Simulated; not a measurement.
## A series of single points on InSe

System: InSe (C2/m, 4 atoms in the cell).
Method: DFT, PBEsol, PAW with the program's default frozen-core files, scalar-relativistic, no spin polarisation.

The 6 runs differ only in the geometry, by a strain of the cell at fixed fractional positions. Against run 4, the strain is εzz = η. The structure derives from an entry of the Crystallography Open Database.

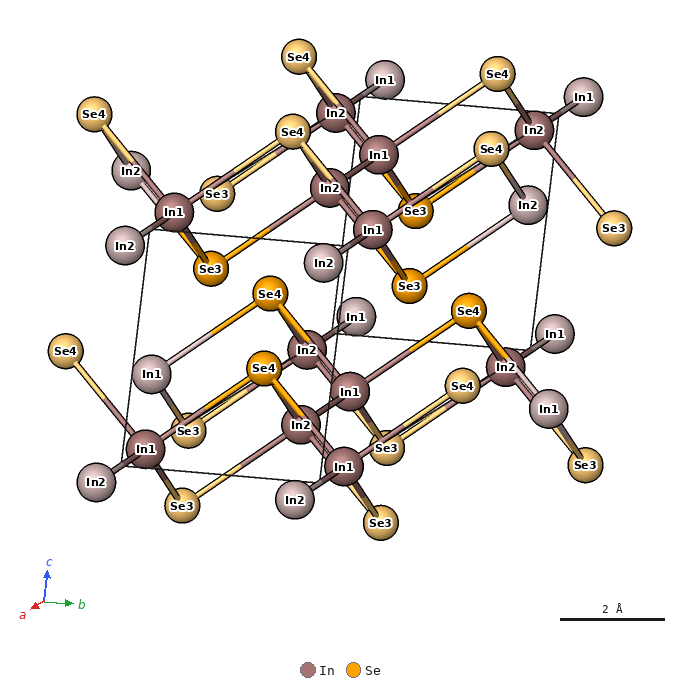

Figure 1. The structure of run 4 (ball-and-stick view of the cell 2 times as large as that of the calculation, set on its symmetry axes, seen slightly off an axis; neighbours outside the cell are drawn fainter; atoms are numbered from 1 in the order of the input).

### Input of run 4
```yaml
crystal:
  lattice:
    - [5.8679026766, -2.055, 0.0]
    - [5.8679026766, 2.055, 0.0]
    - [-1.5994156962, 0.0, 4.3668929705]
  atoms:
    - { symbol: In, position: [0.884, 0.884, 0.005] }
    - { symbol: In, position: [0.116, 0.116, 0.995] }
    - { symbol: Se, position: [0.66, 0.66, 0.642] }
    - { symbol: Se, position: [0.34, 0.34, 0.358] }
kpoints:
  mp_grid: { grid: [7, 7, 6] }
scf:
  occupations: { method: fermi_dirac, width: 0.02 }
hamiltonian:
  xc: pbesol
  pseudopotentials: { kind: paw }
output:
  forces: true
  stress: true
  eigenvalues: true
  efg: { contact_densities: true }
```

Command:
```bash
dft run input.yaml --threads 1 --pin off --max-ram 6144MiB --backend cpu --events-out ev --progress --plain --runs-dir out
```

Lattice vectors (Å) and fractional positions of run 4:
```
   5.867903   -2.055000    0.000000
   5.867903    2.055000    0.000000
  -1.599416    0.000000    4.366893
In  0.884000  0.884000  0.005000
In  0.116000  0.116000  0.995000
Se  0.660000  0.660000  0.642000
Se  0.340000  0.340000  0.358000
```

Run 2 differs from it as follows:
```diff
-    - [-1.5994156962, 0.0, 4.3668929705]
+    - [-1.5994156962, 0.0, 4.2371832783]
```

### Results, with one run withheld

```csv
run,strain parameter η (%),"free energy per atom, from the lowest run given (meV)",pressure (GPa),gap on the mesh (eV)
1,−3.9604,2.45,1.53,0.88
2,−2.9703,?,?,?
3,−1.9802,0.00,0.38,0.88
4,0.0000,2.36,−0.65,0.90
5,0.9901,5.22,−1.13,0.90
6,1.9802,9.14,−1.57,0.91
```

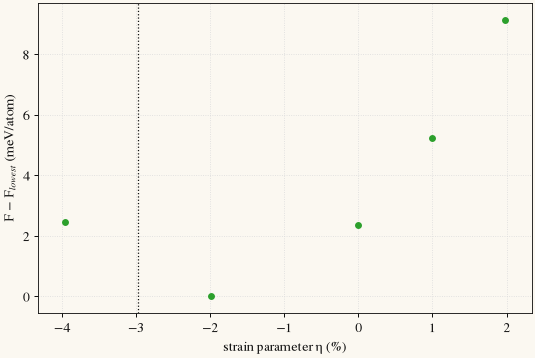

Figure 2. Free energy per atom of the runs given; the dotted line marks run 2.

Estimate the energy of run 2 from the others.

A cubic polynomial in the coordinate, fitted to the 5 runs given, misses them by under 0.01 meV per atom. With x = η + 0.5941, it reads F = 1.1695 + 1.6615 x + 0.57862 x² − 0.0083034 x³ (meV per atom). At run 2 it gives 0.60 meV per atom, and the run itself gives 0.60. The fit has its minimum at η = −1.9880 %. The gap on the mesh goes, without turning, from 0.88 eV in run 1 to 0.91 eV in run 6; run 2 has 0.88 eV. These are gaps of this functional on this mesh, which can miss the band edges; they aren't the measured gap.

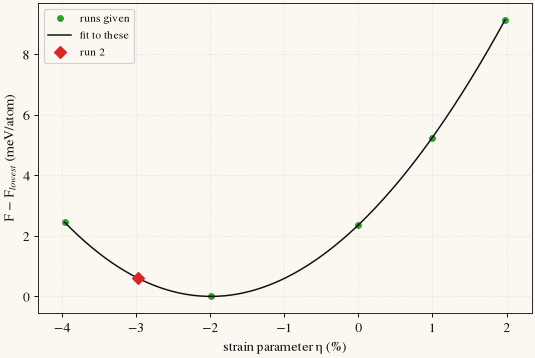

Figure 3. The fit and the withheld run.

### Output, shortened to warnings, some set-up lines, iterations and results (run 2)
```
Basis set: ecut = 420 eV, 2011 PW (Γ), exchange–correlation on 90×90×64 points (8 copies of the dense FFT grid, shifted against one another)
Symmetry: 4 space group operations
k-points: 88 of 294
Initial density: superposition of atomic densities (neutral atoms: chi_scale 0, normalization atom), corrected by the library's trained network
[...]
SCF iter   1: F=—  HF=-21901.021804 eV  |F-HF|=—  |Δ(HF+E_count)|=         —  Δρ=3.78e-3  dr2=1.95e-2  ethr=1.77e-3  ⟨swp⟩=7.2  Hψ=13298  notcnv=0
SCF iter   2: F=—  HF=-21901.015161 eV  |F-HF|=—  |Δ(HF+E_count)|=   6.64e-3  Δρ=1.51e-3  dr2=2.75e-3  ethr=3.36e-5  ⟨swp⟩=3.0  Hψ=6564  notcnv=0  defer=142
SCF iter   3: F=—  HF=-21901.014605 eV  |F-HF|=—  |Δ(HF+E_count)|=   5.56e-4  Δρ=4.29e-4  dr2=2.21e-4  ethr=4.73e-6  ⟨swp⟩=2.0  Hψ=4981  notcnv=0  defer=54
SCF iter   4: F=—  HF=-21901.014630 eV  |F-HF|=—  |Δ(HF+E_count)|=   2.54e-5  Δρ=1.57e-4  dr2=2.77e-5  ethr=3.82e-7  ⟨swp⟩=2.0  Hψ=3525  notcnv=0  defer=54
SCF iter   5: F=—  HF=-21901.014639 eV  |F-HF|=—  |Δ(HF+E_count)|=   9.06e-6  Δρ=3.23e-5  dr2=1.32e-6  ethr=4.78e-8  ⟨swp⟩=3.0  Hψ=5469  notcnv=0  defer=54
SCF iter   6: F=-21901.014640 eV  HF=-21901.014640 eV  |F-HF|=1.11e-8  |Δ(HF+E_count)|=   7.39e-7  Δρ=8.22e-6  dr2=9.42e-8  ethr=1.72e-10  ⟨swp⟩=5.5  Hψ=12942  notcnv=0
SCF 1 converged in 6 iterations: F = -21901.014640 eV  dr2 = 9.42e-8
SCF converged after 6 iterations
Free energy (F): -21901.014640 eV
Harris-Foulkes:  -21901.014640 eV  (|F-HF|=1.11e-8)
Internal energy: -21901.014640 eV  (E = F + TS)
E sigma→0 (E₀):  -21901.014640 eV
Fermi energy:    9.095236 eV
--- Per-component energies (eV) ---
  E_band       = -821.383422
  E_kinetic    = 723.962302
  E_local      = -7251.550689  (includes V_loc(G=0)·N_el)
  E_nonlocal   = -448.367011
  E_hartree    = 3360.210645
  E_xc         = -634.006042
  E_vxc        = -396.431034  (∫ρ·V_xc dr)
  E_paw        = -11903.482738  (= ΣΔE_a)
  E_vpaw       = -169.417847  (= ΣTr[D̂ρ^β])
  E_aug_tail   = -0.001132  (compensation charges beyond the density's cutoff)
  E_ewald      = -5750.268682
  E_core_change = 2.488706  (= ΣΔE_core)
  E_smearing   = -0.000000  (= −TS)
  E_closure    = -0.000000  (closes the sum)
  Σ components = -21901.014640   (vs F -21901.014640, Δ=0.00e0)
--- Forces (eV/Å), atoms counted from 1 ---
  atom   1  In    -0.00244255    -0.00000000     0.50257055
  atom   2  In     0.00244255     0.00000000    -0.50257055
  atom   3  Se    -0.78190957     0.00000000    -0.23610606
  atom   4  Se     0.78190957    -0.00000000     0.23610606
  max |Σ_I F_I| component: 0.00e0 eV/Å
--- Stress (GPa, compression-positive) ---
        2.856583      -0.000000       2.642817
       -0.000000      -0.795798       0.000000
        2.642816       0.000000       0.746141
  P = ⅓ Tr σ = 0.9356 GPa (9.356 kbar)
--- PAW observables at the nuclei: V_zz in 10²¹ V/m², potentials from the cell's mean, atoms counted from 1 ---
  atom   1  In V_zz =   -18.439055   η = 0.0323   by run symmetry: allowed
            electrostatic potential = -7937.641065 V   contact ρ = 1131374.055616 e/Å³
  atom   2  In V_zz =   -18.439055   η = 0.0323   by run symmetry: allowed
            electrostatic potential = -7937.641065 V   contact ρ = 1131374.055616 e/Å³
  atom   3  Se V_zz =    +7.805450   η = 0.5102   by run symmetry: allowed
            electrostatic potential = -4711.699847 V   contact ρ = 262403.045485 e/Å³
  atom   4  Se V_zz =    +7.805450   η = 0.5102   by run symmetry: allowed
            electrostatic potential = -4711.699847 V   contact ρ = 262403.045485 e/Å³
```

The program warns: the field gradients leave out spin–orbit coupling.

Cost: 6 timed runs behind this (inputs of 4 atoms) took 23 to 27 s of wall time each (median 24 s), on one thread of Arm Neoverse V1. The hosts were shared, and the program was a development build.
